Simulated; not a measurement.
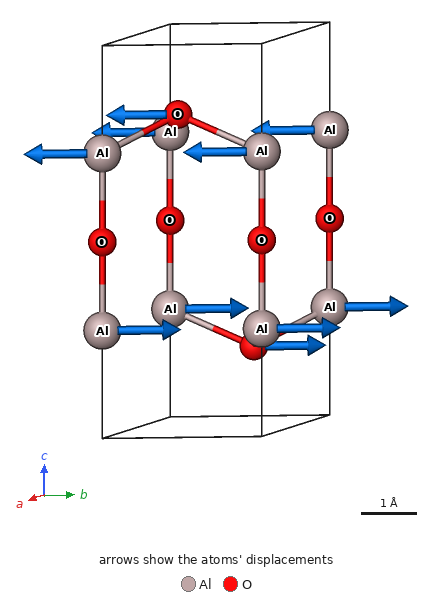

One vibrational mode of solid Al$_{2}$O$_{3}$ at the zone centre. The blue arrows give the relative displacements of the atoms. A ball-and-stick model of the cell of the calculation, seen from a free direction.

Level of theory: DFT LDA, scalar-relativistic, plane waves, PAW.

Input
```yaml
crystal:
  lattice:
    - [2.9626459584, 0.0, 0.0]
    - [-1.4813229792, 2.5657266624, 0.0]
    - [0.0, 0.0, 7.3548745087]
  atoms:
    - { symbol: Al, position: [0.0, 0.0, 0.2744621999] }
    - { symbol: Al, position: [0.0, 0.0, 0.7255378001] }
    - { symbol: O, position: [0.3333333333, 0.6666666667, 0.1952854209] }
    - { symbol: O, position: [0.6666666667, 0.3333333333, 0.8047145791] }
    - { symbol: O, position: [0.0, 0.0, 0.5] }
basis:
  ecutwfc: 420
kpoints:
  mp_grid: { grid: [12, 12, 4] }
hamiltonian:
  xc: lda
scf:
  occupations: { method: gaussian, width: 0.05 }
output:
  eigenvalues: true
phonons:
  method: fd
  supercell: [1, 1, 1]
  amplitude: 0.02
  eigenvectors: true
  dielectric: false
```

Launched with:
```bash
dft run input.yaml --threads 2 --pin off --max-ram 5120MiB --backend cpu --events-out ev --progress --plain --runs-dir out
```

Frequencies are those without the non-analytic (LO–TO) term.

Question: Describe the mode and give its frequency.

Answer: This is the E_g mode (doubly degenerate; one member of the set is drawn) at 6.0 meV, the lowest optical level, Raman-active by symmetry. The O (1b) atoms stay at rest; all motion is along b; atoms of one kind move against one another, with no net shift of any sublattice; it mainly bends the Al–O bonds; the kinetic energy is shared as Al 65 %, O 35 %.

Limits of the set-up: layers or molecules are held without a dispersion correction, so any spacing between them is unreliable.

Timing: the LDA phonon run behind this took 31 s on 2 threads of virtual AMD Turin (Zen 5), with a peak memory of 0.51 GiB. The host was shared, and the program was a development build.
